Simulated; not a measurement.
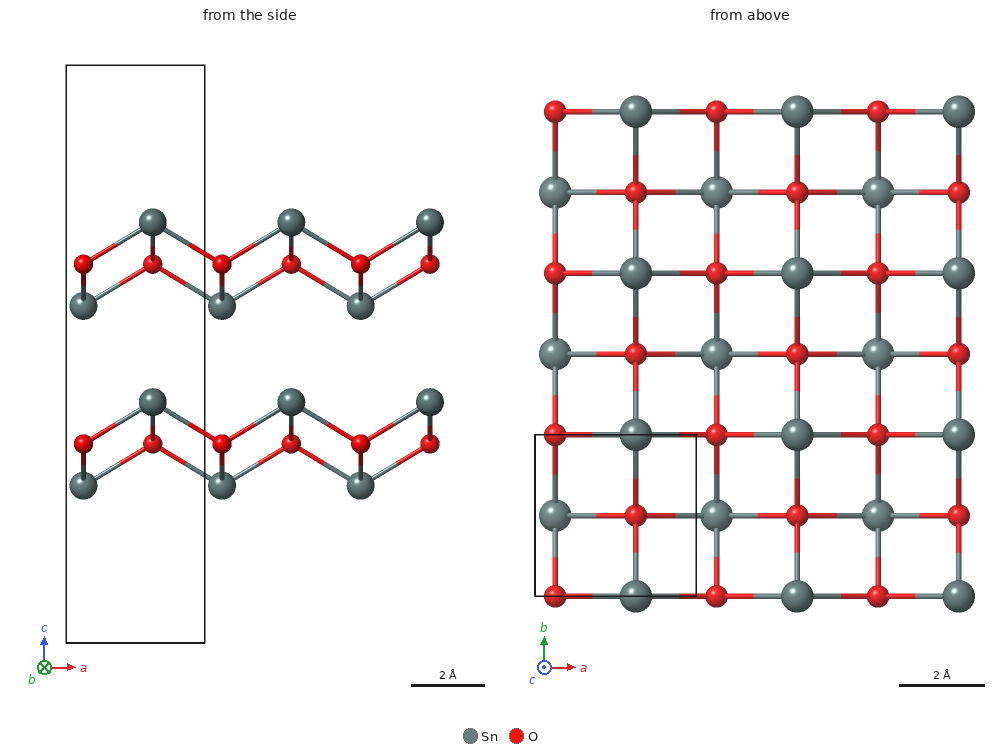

A ball-and-stick picture of a periodic slab, seen from the side and from above. The surface normal points up in side views; the box is the simulation cell. 3×3 cells are drawn in the plane, with atoms at the edges repeated.

The cell holds 4 Sn, 4 O.

Name the terminations.

Answer. The top face ends in Sn, the bottom face in Sn. The two faces are alike.

What is the thickness of the slab?

Answer. About 7 Å from the lowest to the highest atom, with about 9 Å of vacuum to the next image.

Name the atomic layers in order from the top face down.

Answer. Six planes: Sn / O / Sn / Sn / O / Sn.

What bonds hold it together?

Answer. Around each Sn lie four O at about 2.2 Å. Each O atom is coordinated by four Sn in a distorted tetrahedral arrangement at about 2.2 Å. The contacts within bonding distance build SnO layers parallel to the surface.

The initial geometry was a structure listed in the Materials Project. The crystal was then opened or pressed together across a cut. It was run through an electronic-structure code as a DFT input.

Cost: the r2SCAN single point behind this (8 atoms in its input) took 13 s of wall time on 2 threads of AMD EPYC 9R45 (Zen 5), with a peak memory of 1.3 GiB. Launch command: `dft run input.yaml --threads 2 --pin off --max-ram 5120MiB --backend cpu --events-out ev --progress --plain --runs-dir out`. The host was shared, and the program was a development build.
